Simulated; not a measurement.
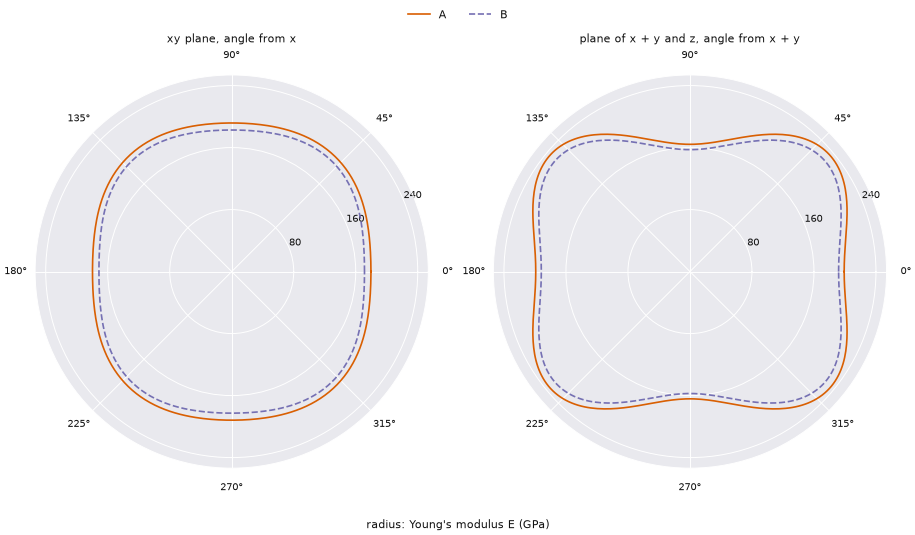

The figure compares two calculations of the directional Young's modulus. The first is for TiAl₂, space group Cmmm (No. 65).

Cell as given: a = 6.340 Å, b = 6.340 Å, c = 3.968 Å, α = 90.00°, β = 90.00°, γ = 144.10°; 6 atoms.

Calculation: elastic stress-strain coefficients at zero temperature from small strains of the given cell, Voigt order xx yy zz yz xz xy, Cartesian axes of the cell vectors; plane waves with PAW datasets, Γ-centred k mesh. Level: PBEsol, no spin polarisation.

- wave cutoff: 420 eV
- k mesh: 10×10×10
- occupations: Fermi–Dirac
- smearing width: 0.15 eV
- ions: relaxed
- strain amplitude: 0.005

In the second, the level changes from PBEsol to LDA, and the cell is that level's own (15.14 against 15.58 Å³/atom).

Which of A and B is the second calculation, and what did the change do?

A. The bulk modulus rises from 113.9 to 119.6 GPa (+5.0 %), the shear modulus rises from 83.8 to 87.4 GPa (+4.3 %), the least Young's modulus over all directions rises from 157.3 to 164.2 GPa (+4.4 %) and the largest rises from 225.2 to 234.9 GPa (+4.3 %).

For PBEsol, limits of the calculation: metal sensitive to the k mesh.

For LDA, limits of the calculation: bands taken in; metal sensitive to the k mesh.
